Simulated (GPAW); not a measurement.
# TePb (Fm-3m) in GPAW: a series of runs

The runs below take TePb through single point, relaxation of cell and atoms, with LDA, PBE.

Program: GPAW 26.7.0. These are calculated values, not measurements. Logs are shortened: lines on timing, memory, paths and dates and some standing lists are left out, and cuts for length are marked. The log counts tension as positive stress, the text compression.

**Measured values to compare with.**

From a printed reference work, monograph, for a bulk crystal of TePb at 4.2 K: band gap 0.19 eV (direct).

The results are compared with them further down.

## 1. The structure

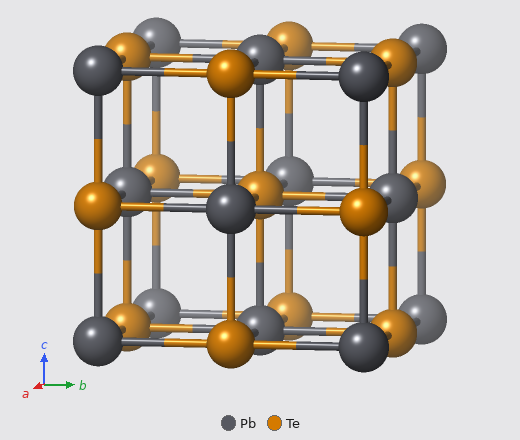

The structure, seen slightly off an axis (lead dark grey, tellurium orange).

## 2. Single point, LDA

run.py

```python
from ase.dft.bandgap import bandgap
from ase.io import read, write
from ase.units import GPa
from gpaw import GPAW, PW

atoms = read('POSCAR')

calc = GPAW(mode=PW(500),
            xc='LDA',
            kpts={'size': (6, 6, 6), 'gamma': True},
            occupations={'name': 'fermi-dirac', 'width': 0.05},
            nbands=19,
            convergence={'density': 1e-05, 'energy': 1e-05},
            maxiter=80,
            txt='gpaw.txt')
atoms.calc = calc
energy = atoms.get_potential_energy()
forces = atoms.get_forces()
stress = atoms.get_stress()
calc.write('gs.gpw')
write('result.traj', atoms)
print(f'Energy: {energy:.6f} eV')
print('Forces (eV/A):')
print(forces.round(4))
print('Stress (GPa):', (stress / GPa).round(3))
print('Fermi level:', round(calc.get_fermi_level(), 4), 'eV')
print(f'Gap: {bandgap(calc)[0]:.4f} eV, direct: {bandgap(calc, direct=True)[0]:.4f} eV')
```

POSCAR

```
TePb
1.0
    0.0000000000      3.2310000000      3.2310000000
    3.2310000000      0.0000000000      3.2310000000
    3.2310000000      3.2310000000      0.0000000000
Pb Te
1 1
Direct
    0.0000000000      0.0000000000      0.0000000000
    0.5000000000      0.5000000000      0.5000000000
```

Potentials or basis: the program's PAW data sets (release 1.2.1) made for this functional, pw.

Command:

```sh
$ OMP_NUM_THREADS=1 python run.py
```

gpaw.txt:

```text
__  _  _
 | _ |_)|_||  |
 |__||  | ||/\| - 26.7.0

Input parameters:
  mode=PW(ecut=500.0),
  convergence={'density': 1e-05, 'energy': 1e-05},
  kpts=MonkhorstPack(size=(6, 6, 6), gamma=True),
  maxiter=80,
  nbands=19,
  occupations=Occupations(name='fermi-dirac', width=0.05),
  xc=XC(name='LDA')

Diagonalizing LCAO Hamiltonian
Converting LCAO to pw mode

                 Te

       Pb

Atoms  # Å, Bohr magnetons
|   | symbol |        x |        y |        z |    initial magnetic moments |
|---|--------|----------|----------|----------|-----------------------------|
| 0 |     Pb | 0.000000 | 0.000000 | 0.000000 | ( 0.0000,  0.0000,  0.0000) |
| 1 |     Te | 3.231000 | 3.231000 | 3.231000 | ( 0.0000,  0.0000,  0.0000) |

Unit cell  # Å
| periodic |        x |        y |        z |  lengths |    angles |
|----------|----------|----------|----------|----------|-----------|
|      yes | 0.000000 | 3.231000 | 3.231000 | 4.569324 | 60.000000 |
|      yes | 3.231000 | 0.000000 | 3.231000 | 4.569324 | 60.000000 |
|      yes | 3.231000 | 3.231000 | 0.000000 | 4.569324 | 60.000000 |

Number of symmetries: 48
Symmetry operations  # r_c * U_cc + t_c -> r_c
|    | kind |            matrix            |
|----|------|------------------------------|
|  0 |  σ   |  1, 0, 0,  1, 0,-1,  1,-1, 0 |
|  1 |  C2  |  1, 0, 0,  1,-1, 0,  1, 0,-1 |
|  2 |  E   |  1, 0, 0,  0, 1, 0,  0, 0, 1 |
|  3 |  σ   |  1, 0, 0,  0, 0, 1,  0, 1, 0 |
|  4 |  C4  |  1, 0,-1,  1, 0, 0,  1,-1, 0 |
|  5 |  S6  |  1, 0,-1,  1,-1, 0,  1, 0, 0 |
|  6 |  σ   |  1, 0,-1,  0, 1,-1,  0, 0,-1 |
|  7 |  C3  |  1, 0,-1,  0, 0,-1,  0, 1,-1 |
|  8 |  S6  |  1,-1, 0,  1, 0, 0,  1, 0,-1 |
|  9 |  C4  |  1,-1, 0,  1, 0,-1,  1, 0, 0 |
| 10 |  C3  |  1,-1, 0,  0,-1, 1,  0,-1, 0 |
| 11 |  σ   |  1,-1, 0,  0,-1, 0,  0,-1, 1 |
| 12 |  σ   |  0, 1, 0,  1, 0, 0,  0, 0, 1 |
| 13 |  C4  |  0, 1, 0,  0, 1,-1, -1, 1, 0 |
| 14 |  C3  |  0, 1, 0,  0, 0, 1,  1, 0, 0 |
| 15 |  S6  |  0, 1, 0, -1, 1, 0,  0, 1,-1 |
| 16 |  C2  |  0, 1,-1,  1, 0,-1,  0, 0,-1 |
| 17 |  σ   |  0, 1,-1,  0, 1, 0, -1, 1, 0 |
| 18 |  S4  |  0, 1,-1,  0, 0,-1,  1, 0,-1 |
| 19 |  C4  |  0, 1,-1, -1, 1, 0,  0, 1, 0 |
| 20 |  C3  |  0, 0, 1,  1, 0, 0,  0, 1, 0 |
| 21 |  σ   |  0, 0, 1,  0, 1, 0,  1, 0, 0 |
| 22 |  S6  |  0, 0, 1,  0,-1, 1, -1, 0, 1 |
| 23 |  C4  |  0, 0, 1, -1, 0, 1,  0,-1, 1 |
| 24 |  S4  |  0, 0,-1,  1, 0,-1,  0, 1,-1 |
| 25 |  C3  |  0, 0,-1,  0, 1,-1,  1, 0,-1 |
| 26 |  C2  |  0, 0,-1,  0,-1, 0, -1, 0, 0 |
| 27 |  S6  |  0, 0,-1, -1, 0, 0,  0,-1, 0 |
| 28 |  S4  |  0,-1, 1,  1,-1, 0,  0,-1, 0 |
| 29 |  C4  |  0,-1, 1,  0, 0, 1, -1, 0, 1 |
| 30 |  C2  |  0,-1, 1,  0,-1, 0,  1,-1, 0 |
| 31 |  σ   |  0,-1, 1, -1, 0, 1,  0, 0, 1 |
| 32 |  C3  |  0,-1, 0,  1,-1, 0,  0,-1, 1 |
| 33 |  S6  |  0,-1, 0,  0, 0,-1, -1, 0, 0 |
| 34 |  S4  |  0,-1, 0,  0,-1, 1,  1,-1, 0 |
| 35 |  C2  |  0,-1, 0, -1, 0, 0,  0, 0,-1 |
| 36 |  C2  | -1, 1, 0,  0, 1, 0,  0, 1,-1 |
| 37 |  S6  | -1, 1, 0,  0, 1,-1,  0, 1, 0 |
| 38 |  S4  | -1, 1, 0, -1, 0, 1, -1, 0, 0 |
| 39 |  C3  | -1, 1, 0, -1, 0, 0, -1, 0, 1 |
| 40 |  S6  | -1, 0, 1,  0, 0, 1,  0,-1, 1 |
| 41 |  C2  | -1, 0, 1,  0,-1, 1,  0, 0, 1 |
| 42 |  C3  | -1, 0, 1, -1, 1, 0, -1, 0, 0 |
[... 56 lines left out ...]
      rc: 0.38  # [Å]
      lmax: 2
    cutoffs:
      filter: 2.36  # [Å]
      core: 2.43  # [Å]
    projectors
    | kind |    occ | energy [eV] | rcut [Å] |
    |------|--------|-------------|----------|
    |   6s |  2.000 |     -12.249 |    1.259 |
    |   6p |  2.000 |      -3.713 |    1.275 |
    |   5d | 10.000 |     -21.326 |    1.217 |
    |    s |        |      14.962 |    1.259 |
    |    p |        |      23.498 |    1.275 |
    |    d |        |       5.885 |    1.217 |

    Using partial waves for Pb as LCAO basis

  Te:
    name:    Tellurium
    Z:       52.0
    valence: 6
    core:    46
    charge:  0.0  # [|e|]
    compensation charges:
      type: gauss
      rc: 0.36  # [Å]
      lmax: 2
    cutoffs:
      filter: 2.09  # [Å]
      core: 3.17  # [Å]
    projectors
    | kind |    occ | energy [eV] | rcut [Å] |
    |------|--------|-------------|----------|
    |   5s |  2.000 |     -15.337 |    1.180 |
    |   5p |  4.000 |      -6.113 |    1.196 |
    |    s |        |      11.875 |    1.180 |
    |    p |        |      21.098 |    1.196 |
    |    d |        |       0.000 |    1.238 |

    Using partial waves for Te as LCAO basis

Reference energy: -751608.429774  # eV

eigensolver:
  PPCG
  Converge bands: occupied
  niter=2

density mixing:
  MSR1-Mixer
  Pratt-step length: 0.05
  Maximum mixing coefficient: 0.75
  Old densities: 10
  SVD Regularization: 0.005
  Good broyden scale: 1.0
  Trust region scale: 1.0
  Backstep threshold: 4.0
  History deletion threshold: 6.0
  Fourier metric: weight=20.0, sigma=0.015

occupation numbers:
  Fermi-Dirac:
    width: 0.0500  # eV

poisson solver:
  ecut: 4000.0  # eV

xc functional:
  name: None

convergence criteria:
- Maximum integral of absolute [dens]ity change: 1e-05 electrons / valence electron
- Maximum [total energy] change in last 3 cyles: 1e-05 eV / valence electron
- Maximum integral of absolute [eigenst]ate change: 4e-08 eV^2 / valence electron
maximum number of iterations: 80

SCF iterations
|iter     | |      energy | eigst |  dens |
|---------|-|-------------|-------|-------|
|iter:   1| |   -9.200721 | -0.15 |       |
|iter:   2| |   -9.178998 | -2.03 | -1.37 |
|iter:   3| |   -9.087093 | -2.27 | -1.42 |
|iter:   4| |   -9.086274 | -4.05 | -2.02 |
|iter:   5| |   -9.086159 | -4.72 | -2.48 |
|iter:   6| |   -9.086159c| -6.23 | -3.38 |
|iter:   7| |   -9.086160c| -7.21 | -4.00 |
|iter:   8| |   -9.086160c| -7.57c| -4.62 |
|iter:   9| |   -9.086160c| -7.99c| -5.54c|

Converged in 9 steps
Energy contributions relative to reference atoms: (reference = -751608.429774)

Energy contributions:
  Kinetic:          14.713289
  Coulomb:         -15.503562
  Zero:              0.108339
  External:          0.000000
  Xc:               -8.404196
  Entropy:          -0.000059
  Spinorbit:         0.000000
  ----------------------------
  Free energy:      -9.086189
  Extrapolated:     -9.086160

dipole moment: (-27.420238, -27.420238, -27.420238)  # |e|*Ang

Fermi level: 5.644
Eigenvalues  # (at kpt = [0.000, 0.000, 0.000])
| band index |      eig [eV] | occ [0-2] |
|------------|---------------|-----------|
|          0 |       -11.289 |     2.000 |
|        ... |               |           |
|          2 |       -11.271 |     2.000 |
|          3 |       -11.271 |     2.000 |
|          4 |       -11.271 |     2.000 |
|          5 |        -6.724 |     2.000 |
|          6 |        -0.349 |     2.000 |
|          7 |         3.981 |     2.000 |
[... 9 lines left out ...]
|         17 |        12.859 |     0.000 |
|         18 |        13.452 |     0.000 |

Gap: 0.615 eV
Transition (v -> c):
  (s=0, k=15, n=9, [0.50, 0.50, 0.50]) -> (s=0, k=15, n=10, [0.50, 0.50, 0.50])
No difference between direct/indirect transitions

Forces  # eV/Ang
|       x |        y |       z |
|---------|----------|---------|
| 0.00000 | -0.00000 | 0.00000 |  # Pb   0
| 0.00000 | -0.00000 | 0.00000 |  # Te   1

Stress tensor  # eV/Ang^3
|        x |        y |        z |
|----------|----------|----------|
| 0.013421 | 0.000000 | 0.000000 |
| 0.000000 | 0.013421 | 0.000000 |
| 0.000000 | 0.000000 | 0.013421 |

# Writing to gs.gpw (mode='')
```

Run time: 8.3 s. Hardware: 1 thread of Arm Neoverse V2, shared host; peak memory 0.15 GiB.

What came out:

```
Free energy            : -9.0862 eV
Pressure               : -2.2 GPa
Band gap on the k mesh : 0.62 eV, direct
```

Caveat: the cutoff is short for stress and forces, so pressures can be off by a GPa or more; spin-orbit coupling is left out, which moves the levels of the heavy elements.

## 3. Single point, PBE

run.py

```python
from ase.dft.bandgap import bandgap
from ase.io import read, write
from ase.units import Bohr, GPa
from gpaw import GPAW, PW
from gpaw.elf import elf_from_dft_calculation

atoms = read('TePb.xyz')

calc = GPAW(mode=PW(600),
            xc='PBE',
            kpts={'size': (7, 7, 7), 'gamma': True},
            occupations={'name': 'methfessel-paxton', 'order': 0, 'width': 0.011},
            nbands=19,
            convergence={'density': 1e-05, 'energy': 1e-05},
            maxiter=150,
            txt='gpaw.txt')
atoms.calc = calc
energy = atoms.get_potential_energy()
forces = atoms.get_forces()
stress = atoms.get_stress()
calc.write('gs.gpw')
write('result.traj', atoms)
print(f'Energy: {energy:.6f} eV')
print('Forces (eV/A):')
print(forces.round(4))
print('Stress (GPa):', (stress / GPa).round(3))
print('Fermi level:', round(calc.get_fermi_level(), 4), 'eV')
print(f'Gap: {bandgap(calc)[0]:.4f} eV, direct: {bandgap(calc, direct=True)[0]:.4f} eV')

# fields on the real-space grid
write('density.cube', atoms, data=calc.get_pseudo_density() * Bohr**3)
write('potential.cube', atoms, data=calc.get_electrostatic_potential())
write('elf.cube', atoms, data=elf_from_dft_calculation(calc).data)
```

TePb.xyz

```xyz
2
Lattice="0.0000000000 3.2310000000 3.2310000000 3.2310000000 0.0000000000 3.2310000000 3.2310000000 3.2310000000 0.0000000000" Properties=species:S:1:pos:R:3 pbc="T T T"
Pb     0.0000000000      0.0000000000      0.0000000000
Te     3.2310000000      3.2310000000      3.2310000000
```

Potentials or basis: GPAW PAW data sets (gpaw-data 1.2.1), pw.

Command:

```sh
$ OMP_NUM_THREADS=1 python run.py
```

gpaw.txt:

```text
__  _  _
 | _ |_)|_||  |
 |__||  | ||/\| - 26.7.0

Input parameters:
  mode=PW(ecut=600.0),
  convergence={'density': 1e-05, 'energy': 1e-05},
  kpts=MonkhorstPack(size=(7, 7, 7), gamma=True),
  maxiter=150,
  nbands=19,
  occupations=Occupations(name='methfessel-paxton', order=0, width=0.011),
  xc=XC(name='PBE')

Diagonalizing LCAO Hamiltonian
Converting LCAO to pw mode

                 Te

       Pb

Atoms  # Å, Bohr magnetons
|   | symbol |        x |        y |        z |    initial magnetic moments |
|---|--------|----------|----------|----------|-----------------------------|
| 0 |     Pb | 0.000000 | 0.000000 | 0.000000 | ( 0.0000,  0.0000,  0.0000) |
| 1 |     Te | 3.231000 | 3.231000 | 3.231000 | ( 0.0000,  0.0000,  0.0000) |

Unit cell  # Å
| periodic |        x |        y |        z |  lengths |    angles |
|----------|----------|----------|----------|----------|-----------|
|      yes | 0.000000 | 3.231000 | 3.231000 | 4.569324 | 60.000000 |
|      yes | 3.231000 | 0.000000 | 3.231000 | 4.569324 | 60.000000 |
|      yes | 3.231000 | 3.231000 | 0.000000 | 4.569324 | 60.000000 |

Number of symmetries: 48
Symmetry operations  # r_c * U_cc + t_c -> r_c
|    | kind |            matrix            |
|----|------|------------------------------|
|  0 |  σ   |  1, 0, 0,  1, 0,-1,  1,-1, 0 |
|  1 |  C2  |  1, 0, 0,  1,-1, 0,  1, 0,-1 |
|  2 |  E   |  1, 0, 0,  0, 1, 0,  0, 0, 1 |
|  3 |  σ   |  1, 0, 0,  0, 0, 1,  0, 1, 0 |
|  4 |  C4  |  1, 0,-1,  1, 0, 0,  1,-1, 0 |
|  5 |  S6  |  1, 0,-1,  1,-1, 0,  1, 0, 0 |
|  6 |  σ   |  1, 0,-1,  0, 1,-1,  0, 0,-1 |
|  7 |  C3  |  1, 0,-1,  0, 0,-1,  0, 1,-1 |
[... 170 lines left out ...]
- Maximum integral of absolute [eigenst]ate change: 4e-08 eV^2 / valence electron
maximum number of iterations: 150

SCF iterations
|iter     | |      energy | eigst |  dens |
|---------|-|-------------|-------|-------|
|iter:   1| |   -7.906723 | -0.15 |       |
|iter:   2| |   -7.885178 | -1.98 | -1.35 |
|iter:   3| |   -7.799380 | -2.12 | -1.40 |
|iter:   4| |   -7.801135 | -3.78 | -1.99 |
|iter:   5| |   -7.801587 | -4.32 | -2.42 |
|iter:   6| |   -7.801598 | -5.83 | -3.31 |
|iter:   7| |   -7.801599c| -6.77 | -3.87 |
|iter:   8| |   -7.801599c| -7.78c| -4.62 |
|iter:   9| |   -7.801599c| -7.99c| -5.53c|

Converged in 9 steps
Energy contributions relative to reference atoms: (reference = -752065.146798)

Energy contributions:
  Kinetic:          19.814604
  Coulomb:         -20.111307
  Zero:              0.141643
  External:          0.000000
  Xc:               -7.646539
  Entropy:           0.000000
  Spinorbit:         0.000000
  ----------------------------
  Free energy:      -7.801599
  Extrapolated:     -7.801599

dipole moment: (-27.309957, -27.309957, -27.309957)  # |e|*Ang

Fermi level: 6.249
Eigenvalues  # (at kpt = [0.000, 0.000, 0.000])
| band index |      eig [eV] | occ [0-2] |
|------------|---------------|-----------|
|          0 |       -11.048 |     2.000 |
|        ... |               |           |
|          2 |       -11.035 |     2.000 |
|          3 |       -11.035 |     2.000 |
|          4 |       -11.035 |     2.000 |
|          5 |        -6.329 |     2.000 |
|          6 |         0.142 |     2.000 |
|          7 |         4.302 |     2.000 |
[... 9 lines left out ...]
|         17 |        13.308 |     0.000 |
|         18 |        13.717 |     0.000 |

Gap: 0.980 eV
Transition (v -> c):
  (s=0, k=19, n=9, [0.43, 0.43, 0.43]) -> (s=0, k=19, n=10, [0.43, 0.43, 0.43])
No difference between direct/indirect transitions

Forces  # eV/Ang
|        x |        y |        z |
|----------|----------|----------|
|  0.00000 | -0.00000 |  0.00000 |  # Pb   0
| -0.00000 |  0.00000 | -0.00000 |  # Te   1

Stress tensor  # eV/Ang^3
|         x |         y |         z |
|-----------|-----------|-----------|
| -0.011411 |  0.000000 |  0.000000 |
|  0.000000 | -0.011411 |  0.000000 |
|  0.000000 |  0.000000 | -0.011411 |

# Writing to gs.gpw (mode='')
```

Run time: 15 s. Hardware: 1 thread of Arm Neoverse V2, shared host; peak memory 0.17 GiB.

Results:

```yaml
Free_energy: -7.8016 eV
Pressure: 1.8 GPa
Band_gap_on_the_k_mesh: 0.98 eV, direct
```

Axes a, b and c in the maps are those of the conventional cell.

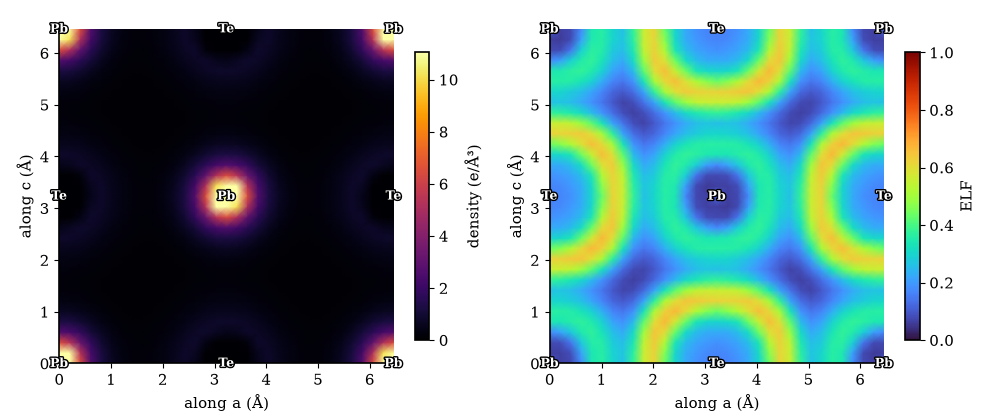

Density (left) and ELF (right) in the ac plane at y = 0.000 (fractional), which holds Pb and Te. Only atoms in the plane are labelled; the density scale stops at 11.04 e/Å³. Both are smooth pseudo-fields of the valence electrons: close to the nuclei they are not physical.

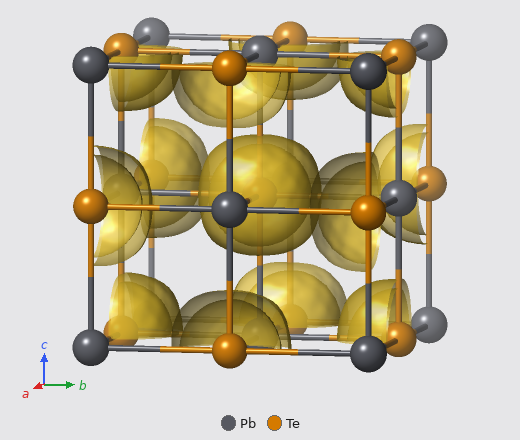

Surface of ELF = 0.59, just under the lower of the main maxima, in one cell; it is cut at the cell's faces.

ELF peaks at 0.67 beside Te, off the lines to its neighbours, 1.3 Å from Te; 0.65 on the Te–Pb line, 1.3 Å from Te.

Caveat: spin-orbit coupling is left out, which moves the levels of the heavy elements; an odd mesh through Γ misses points on the zone boundary, where band edges often lie.

(Continued in part 2 of 2.)
